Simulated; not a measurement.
**Ge$_{32}$H: geometry relaxation (part 3 of 3)**

Ge$_{32}$H (defect cell, 33 atoms in the cell); DFT PBE, scalar-relativistic, plane waves, PAW, no spin polarisation; cutoff 420 eV, 3×3×3 k-mesh, Gaussian smearing of 0.1 eV. The structure derives from a Materials Project entry. It belongs to a series of runs on one base structure; here: H interstitial, charge +0, atoms relaxed at the host's cell.

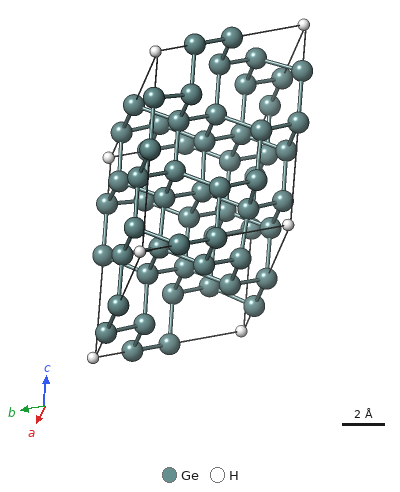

*The geometry at step 4 of the log (ball-and-stick view of the cell of the calculation, seen at an oblique angle).*

### Output, continued
```
--- Relaxed structure (6 steps of the walk, 5 accepted, 0 SCFs on fresh bases) ---
  F+E_penalty+E_count = -137453.56401350 eV   max|allowed force component| = 7.631e-3 eV/Å
  atoms:
    - { symbol: Ge, position: [0.0, 0.49780160122572087, 0.0] }
    - { symbol: Ge, position: [0.25008384851480414, 0.5034511963645617, 0.7493520555788078] }
    - { symbol: Ge, position: [0.0, 0.7483075535380141, 0.7509537619899938] }
    - { symbol: Ge, position: [0.48901575926669383, 0.4896413475453945, 0.48901575926669383] }
    - { symbol: Ge, position: [0.2506479444211924, 0.754099140785754, 0.5007317929359965] }
    - { symbol: Ge, position: [0.0, 0.0006255882787006839, 0.5109842407333063] }
    - { symbol: Ge, position: [0.7493520555788078, 0.5034511963645617, 0.25008384851480414] }
    - { symbol: Ge, position: [0.5007317929359966, 0.754099140785754, 0.2506479444211923] }
    - { symbol: Ge, position: [0.24904623801000633, -0.002646208451979647, 0.24904623801000633] }
    - { symbol: Ge, position: [-5.421010862427522e-19, 0.2573728520539688, 0.257957028316762] }
    - { symbol: Ge, position: [0.7509537619899938, 0.7483075535380141, 0.0] }
    - { symbol: Ge, position: [0.5109842407333063, 0.0006255882787006839, 0.0] }
    - { symbol: Ge, position: [0.257957028316762, 0.2573728520539688, -1.1384122811097797e-18] }
    - { symbol: Ge, position: [0.7420429716832381, -0.0005841762627931802, 0.7420429716832381] }
    - { symbol: Ge, position: [0.4992682070640036, 0.25336734784975745, 0.749916151485196] }
    - { symbol: Ge, position: [0.7499161514851959, 0.25336734784975756, 0.49926820706400354] }
    - { symbol: Ge, position: [0.0, 0.7471692814230871, 0.0] }
    - { symbol: Ge, position: [0.2525733855529254, 0.7548235377727843, 0.7518152185052333] }
    - { symbol: Ge, position: [0.0, 0.0030274561745806117, 0.7704434233486557] }
    - { symbol: Ge, position: [0.4955416965690652, 0.7450838839646639, 0.4955416965690652] }
    - { symbol: Ge, position: [0.2481847814947668, 0.00300831926755106, 0.5007581670476922] }
    - { symbol: Ge, position: [0.0, 0.2495421873955986, 0.5044583034309348] }
    - { symbol: Ge, position: [0.7518152185052333, 0.7548235377727843, 0.25257338555292536] }
    - { symbol: Ge, position: [0.5007581670476922, 0.00300831926755106, 0.2481847814947668] }
    - { symbol: Ge, position: [0.22955657665134438, 0.23258403282592502, 0.22955657665134438] }
    - { symbol: Ge, position: [0.0, 0.5042935426370895, 0.2528563410121465] }
    - { symbol: Ge, position: [0.7704434233486557, 0.0030274561745806117, 0.0] }
    - { symbol: Ge, position: [0.5044583034309348, 0.2495421873955986, 0.0] }
    - { symbol: Ge, position: [0.2528563410121465, 0.5042935426370895, 0.0] }
    - { symbol: Ge, position: [0.7471436589878536, 0.25143720162494304, 0.7471436589878536] }
    - { symbol: Ge, position: [0.49924183295230795, 0.5022501522198589, 0.7474266144470747] }
    - { symbol: Ge, position: [0.7474266144470747, 0.5022501522198589, 0.49924183295230795] }
    - { symbol: H, position: [1.734723475976807e-18, 0.021175287428599414, 3.469446951953614e-18] }
```

### Trajectory as extended XYZ (Å, eV, eV/Å), 6 frames, from step=1 to step=6
```
33
Lattice="-5.7596 -5.7596 5.7596 5.7596 5.7596 5.7596 -5.7596 5.7596 -5.7596" Properties=species:S:1:pos:R:3:forces:R:3 step=1 energy=-137453.41164
Ge    2.8798    2.8798    2.8798   -0.0018  -0.0018  -0.0018
Ge   -2.8798    5.7596    0.0000   -0.0001   0.0056  -0.0150
Ge    0.0000    8.6394    0.0000    0.0061  -0.0215   0.0061
Ge   -2.8798    2.8798    2.8798   -0.0672   0.0558   0.0558
Ge    0.0000    5.7596    2.8798    0.0056  -0.0150  -0.0001
Ge   -2.8798    2.8798   -2.8798    0.0558  -0.0672   0.0558
Ge   -2.8798    0.0000    5.7596   -0.0001  -0.0150   0.0056
Ge    0.0000    2.8798    5.7596    0.0056  -0.0001  -0.0150
Ge   -2.8798    0.0000    0.0000   -0.0215   0.0061   0.0061
Ge    0.0000    2.8798    0.0000   -0.0317  -0.0009  -0.0317
Ge    0.0000    0.0000    8.6394    0.0061   0.0061  -0.0215
Ge   -2.8798   -2.8798    2.8798    0.0558   0.0558  -0.0672
Ge    0.0000    0.0000    2.8798   -0.0317  -0.0317  -0.0009
Ge   -8.6394    0.0000    0.0000   -0.0009  -0.0317  -0.0317
Ge   -5.7596    2.8798    0.0000   -0.0150  -0.0001   0.0056
Ge   -5.7596    0.0000    2.8798   -0.0150   0.0056  -0.0001
Ge    4.3197    4.3197    4.3197    0.1079   0.1079   0.1079
Ge   -1.4399    7.1995    1.4399    0.0222   0.0288  -0.0265
Ge   -4.3197    4.3197   -4.3197   -0.2357   0.2967  -0.2357
Ge   -1.4399    4.3197    4.3197    0.0176   0.0264   0.0264
Ge   -4.3197    1.4399   -1.4399    0.0288  -0.0265   0.0222
Ge   -1.4399    4.3197   -1.4399    0.0264   0.0176   0.0264
Ge   -1.4399    1.4399    7.1995    0.0222  -0.0265   0.0288
Ge   -4.3197   -1.4399    1.4399    0.0288   0.0222  -0.0265
Ge   -1.4399    1.4399    1.4399    0.2967  -0.2357  -0.2357
Ge    1.4399    4.3197    1.4399    0.0122   0.0364   0.0122
Ge   -4.3197   -4.3197    4.3197   -0.2357  -0.2357   0.2967
Ge   -1.4399   -1.4399    4.3197    0.0264   0.0264   0.0176
Ge    1.4399    1.4399    4.3197    0.0122   0.0122   0.0364
Ge   -7.1995    1.4399    1.4399    0.0364   0.0122   0.0122
Ge   -4.3197    4.3197    1.4399   -0.0265   0.0222   0.0288
Ge   -4.3197    1.4399    4.3197   -0.0265   0.0288   0.0222
H     0.2880    0.2880    0.2880   -0.0635  -0.0635  -0.0635
33
Lattice="-5.7596 -5.7596 5.7596 5.7596 5.7596 5.7596 -5.7596 5.7596 -5.7596" Properties=species:S:1:pos:R:3:forces:R:3 step=2 energy=-137453.50600
Ge    2.8957    2.8957    2.8957   -0.0084  -0.0084  -0.0084
Ge   -2.8764    5.7654    0.0072    0.0088   0.0063   0.0040
Ge   -0.0013    8.6324   -0.0013    0.0067  -0.0112   0.0067
Ge   -2.8505    2.8620    2.8620   -0.0254   0.0204   0.0204
Ge    0.0058    5.7669    2.8833    0.0063   0.0040   0.0088
Ge   -2.8976    2.9092   -2.8976    0.0204  -0.0254   0.0204
Ge   -2.8764    0.0072    5.7654    0.0088   0.0040   0.0063
Ge    0.0058    2.8833    5.7669    0.0063   0.0088   0.0040
Ge   -2.8869   -0.0013   -0.0013   -0.0112   0.0067   0.0067
Ge   -0.0003    2.8994   -0.0003    0.0134   0.1119   0.0134
Ge   -0.0013   -0.0013    8.6324    0.0067   0.0067  -0.0112
Ge   -2.8976   -2.8976    2.9092    0.0204   0.0204  -0.0254
Ge   -0.0003   -0.0003    2.8994    0.0134   0.0134   0.1119
Ge   -8.6199   -0.0003   -0.0003    0.1119   0.0134   0.0134
Ge   -5.7524    2.8833    0.0058    0.0040   0.0088   0.0063
Ge   -5.7524    0.0058    2.8833    0.0040   0.0063   0.0088
Ge    4.3402    4.3402    4.3402    0.0210   0.0210   0.0210
Ge   -1.4416    7.2087    1.4498    0.0017   0.0003   0.0060
Ge   -4.3571    4.3665   -4.3571   -0.1135   0.1369  -0.1135
Ge   -1.4283    4.3170    4.3170   -0.0106   0.0047   0.0047
Ge   -4.3106    1.4498   -1.4416    0.0003   0.0060   0.0017
Ge   -1.4426    4.3313   -1.4426    0.0047  -0.0106   0.0047
Ge   -1.4416    1.4498    7.2087    0.0017   0.0060   0.0003
Ge   -4.3106   -1.4416    1.4498    0.0003   0.0017   0.0060
Ge   -1.3931    1.4025    1.4025    0.1369  -0.1135  -0.1135
Ge    1.4491    4.3288    1.4491   -0.0274  -0.0035  -0.0274
Ge   -4.3571   -4.3571    4.3665   -0.1135  -0.1135   0.1369
Ge   -1.4426   -1.4426    4.3313    0.0047   0.0047  -0.0106
Ge    1.4491    1.4491    4.3288   -0.0274  -0.0274  -0.0035
Ge   -7.1905    1.4491    1.4491   -0.0035  -0.0274  -0.0274
Ge   -4.3099    4.3181    1.4490    0.0060   0.0017   0.0003
Ge   -4.3099    1.4490    4.3181    0.0060   0.0003   0.0017
H     0.1754    0.1754    0.1754   -0.0731  -0.0731  -0.0731
33
Lattice="-5.7596 -5.7596 5.7596 5.7596 5.7596 5.7596 -5.7596 5.7596 -5.7596" Properties=species:S:1:pos:R:3:forces:R:3 step=3 energy=-137453.55243
Ge    2.8932    2.8932    2.8932    0.0050   0.0050   0.0050
Ge   -2.8667    5.7708    0.0156    0.0129   0.0002   0.0130
Ge   -0.0027    8.6307   -0.0027   -0.0014  -0.0081  -0.0014
Ge   -2.8268    2.8409    2.8409    0.0083  -0.0063  -0.0063
Ge    0.0112    5.7753    2.8929    0.0002   0.0130   0.0129
Ge   -2.9187    2.9329   -2.9187   -0.0063   0.0083  -0.0063
Ge   -2.8667    0.0156    5.7708    0.0129   0.0130   0.0002
Ge    0.0112    2.8929    5.7753    0.0002   0.0129   0.0130
Ge   -2.8885   -0.0027   -0.0027   -0.0081  -0.0014  -0.0014
Ge    0.0031    2.9430    0.0031    0.0159   0.0082   0.0159
Ge   -0.0027   -0.0027    8.6307   -0.0014  -0.0014  -0.0081
Ge   -2.9187   -2.9187    2.9329   -0.0063  -0.0063   0.0083
Ge    0.0031    0.0031    2.9430    0.0159   0.0159   0.0082
Ge   -8.5762    0.0031    0.0031    0.0082   0.0159   0.0159
Ge   -5.7440    2.8929    0.0112    0.0130   0.0129   0.0002
Ge   -5.7440    0.0112    2.8929    0.0130   0.0002   0.0129
Ge    4.3407    4.3407    4.3407   -0.0118  -0.0118  -0.0118
Ge   -1.4405    7.2151    1.4628    0.0025  -0.0003   0.0057
Ge   -4.3908    4.4209   -4.3908   -0.0332   0.0067  -0.0332
Ge   -1.4221    4.3076    4.3076   -0.0027  -0.0210  -0.0210
Ge   -4.3042    1.4628   -1.4405   -0.0003   0.0057   0.0025
Ge   -1.4521    4.3375   -1.4521   -0.0210  -0.0027  -0.0210
Ge   -1.4405    1.4628    7.2151    0.0025   0.0057  -0.0003
Ge   -4.3042   -1.4405    1.4628   -0.0003   0.0025   0.0057
Ge   -1.3388    1.3688    1.3688    0.0067  -0.0332  -0.0332
Ge    1.4532    4.3457    1.4532   -0.0032  -0.0104  -0.0032
Ge   -4.3908   -4.3908    4.4209   -0.0332  -0.0332   0.0067
Ge   -1.4521   -1.4521    4.3375   -0.0210  -0.0210  -0.0027
Ge    1.4532    1.4532    4.3457   -0.0032  -0.0032  -0.0104
Ge   -7.1735    1.4532    1.4532   -0.0104  -0.0032  -0.0032
Ge   -4.2968    4.3191    1.4554    0.0057   0.0025  -0.0003
Ge   -4.2968    1.4554    4.3191    0.0057  -0.0003   0.0025
H     0.0626    0.0626    0.0626    0.0355   0.0355   0.0355
33
Lattice="-5.7596 -5.7596 5.7596 5.7596 5.7596 5.7596 -5.7596 5.7596 -5.7596" Properties=species:S:1:pos:R:3:forces:R:3 step=4 energy=-137453.55952
Ge    2.8842    2.8842    2.8842    0.0013   0.0013   0.0013
Ge   -2.8615    5.7727    0.0194    0.0063   0.0038  -0.0022
Ge   -0.0092    8.6321   -0.0092    0.0062  -0.0151   0.0062
Ge   -2.8203    2.8306    2.8306   -0.0052   0.0057   0.0057
Ge    0.0131    5.7791    2.8981    0.0038  -0.0022   0.0063
Ge   -2.9290    2.9393   -2.9290    0.0057  -0.0052   0.0057
Ge   -2.8615    0.0194    5.7727    0.0063  -0.0022   0.0038
Ge    0.0131    2.8981    5.7791    0.0038   0.0063  -0.0022
Ge   -2.8872   -0.0092   -0.0092   -0.0151   0.0062   0.0062
Ge    0.0013    2.9507    0.0013   -0.0004   0.0154  -0.0004
Ge   -0.0092   -0.0092    8.6321    0.0062   0.0062  -0.0151
Ge   -2.9290   -2.9290    2.9393    0.0057   0.0057  -0.0052
Ge    0.0013    0.0013    2.9507   -0.0004  -0.0004   0.0154
Ge   -8.5686    0.0013    0.0013    0.0154  -0.0004  -0.0004
Ge   -5.7402    2.8981    0.0131   -0.0022   0.0063   0.0038
Ge   -5.7402    0.0131    2.8981   -0.0022   0.0038   0.0063
Ge    4.3265    4.3265    4.3265   -0.0237  -0.0237  -0.0237
Ge   -1.4388    7.2182    1.4679   -0.0005  -0.0001  -0.0050
Ge   -4.4036    4.4313   -4.4036   -0.0226   0.0310  -0.0226
Ge   -1.4219    4.3001    4.3001    0.0028  -0.0001  -0.0001
Ge   -4.3011    1.4679   -1.4388   -0.0001  -0.0050  -0.0005
Ge   -1.4595    4.3377   -1.4595   -0.0001   0.0028  -0.0001
Ge   -1.4388    1.4679    7.2182   -0.0005  -0.0050  -0.0001
Ge   -4.3011   -1.4388    1.4679   -0.0001  -0.0005  -0.0050
Ge   -1.3284    1.3560    1.3560    0.0310  -0.0226  -0.0226
Ge    1.4519    4.3507    1.4519   -0.0073   0.0084  -0.0073
Ge   -4.4036   -4.4036    4.4313   -0.0226  -0.0226   0.0310
Ge   -1.4595   -1.4595    4.3377   -0.0001  -0.0001   0.0028
Ge    1.4519    1.4519    4.3507   -0.0073  -0.0073   0.0084
Ge   -7.1686    1.4519    1.4519    0.0084  -0.0073  -0.0073
Ge   -4.2917    4.3208    1.4585   -0.0050  -0.0005  -0.0001
Ge   -4.2917    1.4585    4.3208   -0.0050  -0.0001  -0.0005
H     0.0935    0.0935    0.0935    0.0175   0.0175   0.0175
33
Lattice="-5.7596 -5.7596 5.7596 5.7596 5.7596 5.7596 -5.7596 5.7596 -5.7596" Properties=species:S:1:pos:R:3:forces:R:3 step=5 energy=-137453.55687 accepted=F
Ge    2.8476    2.8476    2.8476   -0.0137  -0.0137  -0.0137
Ge   -2.8527    5.7756    0.0314   -0.0040   0.0100  -0.0264
Ge   -0.0236    8.6445   -0.0236   -0.0035  -0.0298  -0.0035
Ge   -2.8050    2.8071    2.8071   -0.0150   0.0038   0.0038
Ge    0.0159    5.7911    2.9069    0.0100  -0.0264  -0.0040
Ge   -2.9525    2.9547   -2.9525    0.0038  -0.0150   0.0038
Ge   -2.8527    0.0314    5.7756   -0.0040  -0.0264   0.0100
Ge    0.0159    2.9069    5.7911    0.0100  -0.0040  -0.0264
Ge   -2.8747   -0.0236   -0.0236   -0.0298  -0.0035  -0.0035
Ge   -0.0071    2.9825   -0.0071   -0.0259  -0.0021  -0.0259
Ge   -0.0236   -0.0236    8.6445   -0.0035  -0.0035  -0.0298
Ge   -2.9525   -2.9525    2.9547    0.0038   0.0038  -0.0150
Ge   -0.0071   -0.0071    2.9825   -0.0259  -0.0259  -0.0021
Ge   -8.5367   -0.0071   -0.0071   -0.0021  -0.0259  -0.0259
Ge   -5.7282    2.9069    0.0159   -0.0264  -0.0040   0.0100
Ge   -5.7282    0.0159    2.9069   -0.0264   0.0100  -0.0040
Ge    4.2761    4.2761    4.2761    0.0479   0.0479   0.0479
Ge   -1.4356    7.2289    1.4740   -0.0045   0.0119   0.0078
Ge   -4.4354    4.4745   -4.4354    0.0325  -0.0064   0.0325
Ge   -1.4124    4.2807    4.2807   -0.0098   0.0222   0.0222
Ge   -4.2904    1.4740   -1.4356    0.0119   0.0078  -0.0045
Ge   -1.4789    4.3472   -1.4789    0.0222  -0.0098   0.0222
Ge   -1.4356    1.4740    7.2289   -0.0045   0.0078   0.0119
Ge   -4.2904   -1.4356    1.4740    0.0119  -0.0045   0.0078
Ge   -1.2852    1.3242    1.3242   -0.0064   0.0325   0.0325
Ge    1.4439    4.3704    1.4439    0.0066   0.0141   0.0066
Ge   -4.4354   -4.4354    4.4745    0.0325   0.0325  -0.0064
Ge   -1.4789   -1.4789    4.3472    0.0222   0.0222  -0.0098
Ge    1.4439    1.4439    4.3704    0.0066   0.0066   0.0141
Ge   -7.1489    1.4439    1.4439    0.0141   0.0066   0.0066
Ge   -4.2857    4.3240    1.4692    0.0078  -0.0045   0.0119
Ge   -4.2857    1.4692    4.3240    0.0078   0.0119  -0.0045
H     0.1720    0.1720    0.1720   -0.0464  -0.0464  -0.0464
33
Lattice="-5.7596 -5.7596 5.7596 5.7596 5.7596 5.7596 -5.7596 5.7596 -5.7596" Properties=species:S:1:pos:R:3:forces:R:3 step=6 energy=-137453.56401
Ge    2.8672    2.8672    2.8672   -0.0017  -0.0017  -0.0017
Ge   -2.8567    5.7753    0.0241    0.0007  -0.0013   0.0007
Ge   -0.0152    8.6352   -0.0152   -0.0003  -0.0007  -0.0003
Ge   -2.8129    2.8202    2.8202    0.0061  -0.0067  -0.0067
Ge    0.0157    5.7837    2.9029   -0.0013   0.0007   0.0007
Ge   -2.9395    2.9467   -2.9395   -0.0067   0.0061  -0.0067
Ge   -2.8567    0.0241    5.7753    0.0007   0.0007  -0.0013
Ge    0.0157    2.9029    5.7837   -0.0013   0.0007   0.0007
Ge   -2.8841   -0.0152   -0.0152   -0.0007  -0.0003  -0.0003
Ge   -0.0034    2.9681   -0.0034    0.0021  -0.0030   0.0021
Ge   -0.0152   -0.0152    8.6352   -0.0003  -0.0003  -0.0007
Ge   -2.9395   -2.9395    2.9467   -0.0067  -0.0067   0.0061
Ge   -0.0034   -0.0034    2.9681    0.0021   0.0021  -0.0030
Ge   -8.5512   -0.0034   -0.0034   -0.0030   0.0021   0.0021
Ge   -5.7355    2.9029    0.0157    0.0007   0.0007  -0.0013
Ge   -5.7355    0.0157    2.9029    0.0007  -0.0013   0.0007
Ge    4.3034    4.3034    4.3034   -0.0007  -0.0007  -0.0007
Ge   -1.4374    7.2230    1.4721    0.0021   0.0004   0.0005
Ge   -4.4200    4.4549   -4.4200    0.0018  -0.0074   0.0018
Ge   -1.4169    4.2914    4.2914   -0.0004   0.0006   0.0006
Ge   -4.2963    1.4721   -1.4374    0.0004   0.0005   0.0021
Ge   -1.4682    4.3428   -1.4682    0.0006  -0.0004   0.0006
Ge   -1.4374    1.4721    7.2230    0.0021   0.0005   0.0004
Ge   -4.2963   -1.4374    1.4721    0.0004   0.0021   0.0005
Ge   -1.3047    1.3396    1.3396   -0.0074   0.0018   0.0018
Ge    1.4482    4.3609    1.4482    0.0009  -0.0028   0.0009
Ge   -4.4200   -4.4200    4.4549    0.0018   0.0018  -0.0074
Ge   -1.4682   -1.4682    4.3428    0.0006   0.0006  -0.0004
Ge    1.4482    1.4482    4.3609    0.0009   0.0009  -0.0028
Ge   -7.1584    1.4482    1.4482   -0.0028   0.0009   0.0009
Ge   -4.2876    4.3222    1.4633    0.0005   0.0021   0.0004
Ge   -4.2876    1.4633    4.3222    0.0005   0.0004   0.0021
H     0.1220    0.1220    0.1220    0.0076   0.0076   0.0076
```

Run time: the PBE relaxation behind this (33 atoms in its input) took 11 min of wall time on 4 threads of AMD EPYC (Zen 3), with a peak memory of 4.1 GiB. The command was `dft run input.yaml --threads 4 --pin off --max-ram 10240MiB --backend cpu --events-out ev --progress --plain --runs-dir out`. The machine was shared, so the time is rough. The program was a development build.
